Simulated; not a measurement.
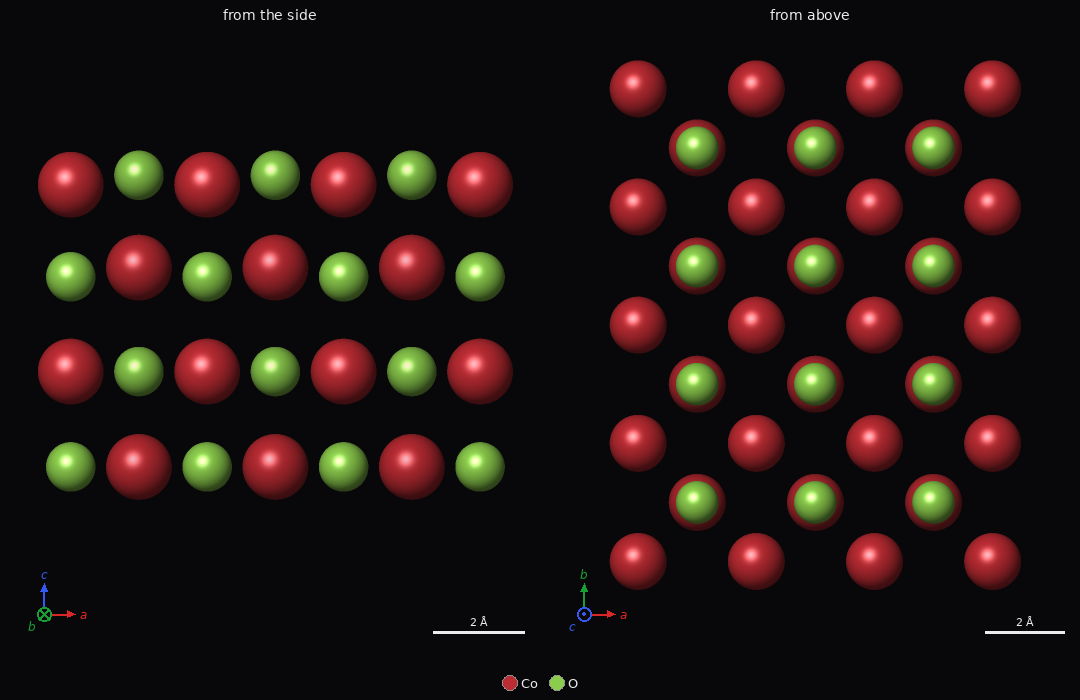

A spheres-only picture of a periodic slab, seen from the side and from above. The surface normal points up in side views; the vacuum is left out. 3×4 cells are drawn in the plane, with atoms at the edges repeated.

The cell holds 4 Co, 4 O. The slab was cut from bulk CoO (I4/mmm).

Q: Give the termination of both faces.

A: The top face ends in Co and O, the bottom face in Co and O. The two faces are alike.

Q: How far apart are the outermost atoms along the normal?

A: About 6 Å from the lowest to the highest atom.

Q: How are the atomic planes stacked?

A: Four planes: CoO / CoO / CoO / CoO.

Q: Index the surface.

A: (0 0 1).

The model was built from a structure based on an entry of the Crystallography Open Database, from which, or from its relaxed cell, a slab was cut. The atoms were relaxed in a fixed cell with the program, DFT PBE, scalar-relativistic, plane waves, PAW, but for four held in place.

A run of the PBE relaxation behind this (8 atoms in its input) needed 8.7 min (wall time) on 2 threads of Intel Xeon at 2.5 GHz (Skylake/Cascade Lake), with a peak memory of 0.8 GiB. The host was shared with other jobs. The program was a development build.
